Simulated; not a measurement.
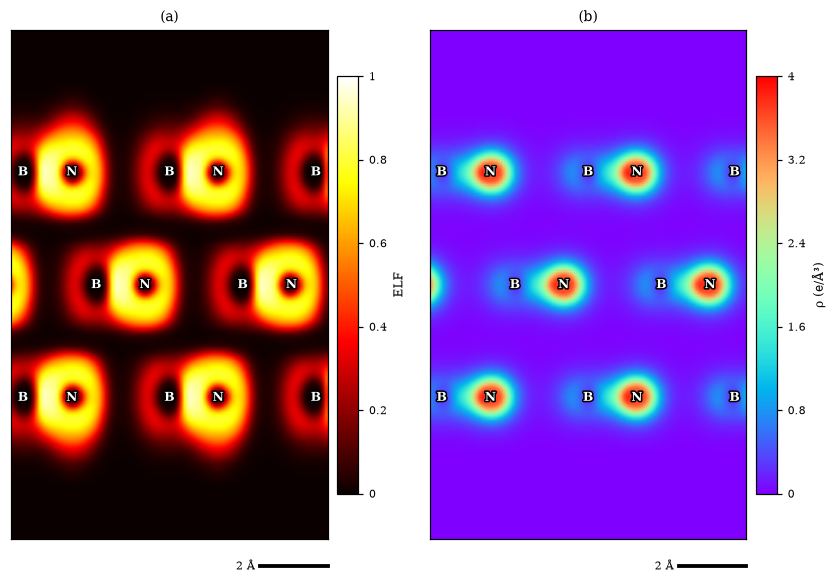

BN (slab). (a) electron localisation function; (b) valence pseudo-density on the (11̄0) plane of the calculation cell, a cut from vacuum to vacuum.

These are results of DFT PBE+D3(BJ), scalar-relativistic, plane waves, PAW, not measurements.

Core electrons are frozen (PAW), and the valence fields are smoothed inside the atomic spheres.

The calculation's input:

```
crystal:
  lattice:
    - [2.5051851807, 0.0, 0.0]
    - [1.2500915888, 2.1709960408, 0.0]
    - [0.0, 0.0, 23.6789643789]
  atoms:
    - { symbol: B, position: [0.4998931263, 0.4998931263, 0.3589684018] }
    - { symbol: "N", position: [0.8334068837, 0.8334068837, 0.3589684018] }
    - { symbol: B, position: [0.9998931263, 0.9998931263, 0.5] }
    - { symbol: "N", position: [0.3334068837, 0.3334068837, 0.5] }
    - { symbol: B, position: [0.4998931263, 0.4998931263, 0.6410315982] }
    - { symbol: "N", position: [0.8334068837, 0.8334068837, 0.6410315982] }
basis:
  ecutwfc: 420
kpoints:
  mp_grid: { grid: [12, 12, 1] }
hamiltonian:
  xc: pbe
  dispersion: d3bj
scf:
  occupations: { method: gaussian, width: 0.05 }
output:
  forces: true
  eigenvalues: true
  write_density: true
  write_potential: true
  elf: true
  volumetric_format: npy
relax:
  adjacent_minimum: "off"
  f_tol: 0.03
  max_steps: 70
  constraints: [{ sites: [0, 1] }]
efield:
  axis: 3
  dipole_correction: true
  ramp_width: 0.04
```

Launched as:

```sh
dft run input.yaml --threads 1 --pin off --max-ram 2560MiB --backend cpu --events-out ev --progress --plain --runs-dir out
```

The fields are those of the relaxed geometry.

Q: Describe what can be read from this map.

A: Atoms in the plane: B and N.
B–N (1.45 Å): ρ is about 1.8 e/Å³ halfway; the ELF peaks at about 0.95 between the atoms, as expected for a polar covalent bond.
The density dies away to nearly zero in the vacuum.

Q: Does the calculation make it a metal, or give it a gap?

A: It is gapped, with a Kohn–Sham gap of 4.0 eV on the k-point mesh (the band edges may lie off the mesh, which would make the gap smaller).

Cost: a run of the PBE+D3(BJ) relaxation behind this (6 atoms in its input) needed 11 s (wall time) on one thread of Intel Xeon 6975P-C (Granite Rapids), with a peak memory of 0.4 GiB. The host was shared, and the program was a development build.
